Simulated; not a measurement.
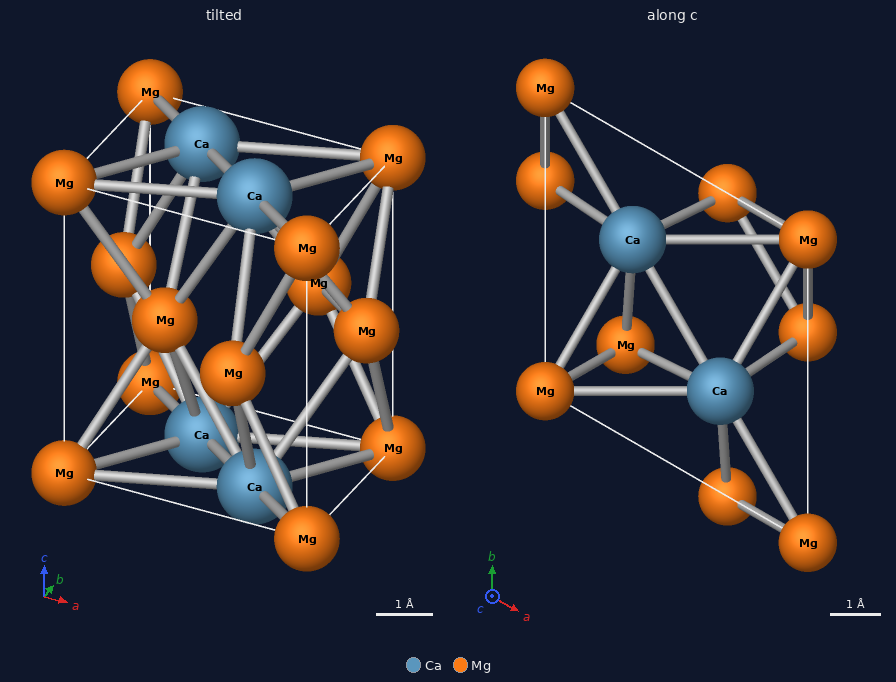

Ball-and-stick drawing of the structure, looking slightly off an axis and along the c axis. Atoms at the boundary of the conventional unit cell (the box) are drawn once for each face, edge or corner they touch. Cell: a = 6.09 Å, b = 6.09 Å, c = 5.40 Å, α = 90.00°, β = 90.00°, γ = 120.00°.

It goes back to a structure listed in the Materials Project. Earlier steps of the study may have refined or changed the cell and positions. The program was used for an electronic-structure calculation on it.

### Describe the crystal.

The solid is CaMg₂. Space group P-62m (No. 189), lattice primitive hexagonal. With Z = 2, the cell contains 2 Ca, 4 Mg. Each Ca atom is coordinated by nine Mg and three Ca in an anticuboctahedral arrangement (about 3.4 to 3.5 Å to Mg, 3.5 Å to Ca). Mg takes two kinds of site: 3g with four Ca and four Mg (about 3.4 Å to Ca, 3.2 to 3.3 Å to Mg); 1a with six Ca and six Mg in a distorted anticuboctahedral arrangement (about 3.5 Å to Ca, 3.3 Å to Mg). The bonds build a three-dimensional framework.

Results below were computed with DFT r2SCAN, scalar-relativistic, plane waves, PAW; the settings were E_cut = 500 eV, a 9×9×6 k-point grid, Gaussian smearing of 0.1 eV, no spin polarisation.

### Predict the gap.

No gap: in this calculation bands cross the Fermi level.

### What net charge does each kind of atom have (Bader)?

Ca +1.14 e; Mg -0.70 to -0.52 e.

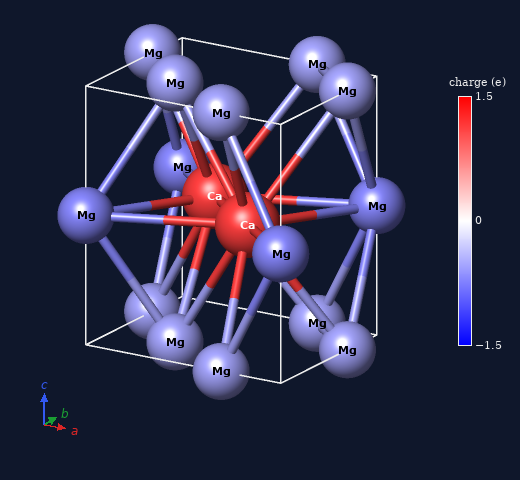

The atoms coloured by those charges. The run's cell of 6 atoms is drawn, so axes and origin can differ from the first picture.

### Has the structure come to rest?

No. The largest force is 0.04 eV/Å, on Mg. The pressure is -0.2 GPa, so the cell would contract.

Cost: the r2SCAN single point behind this (6 atoms in its input) took 3.2 min of wall time on one thread (processor not recorded). The program was a development build.
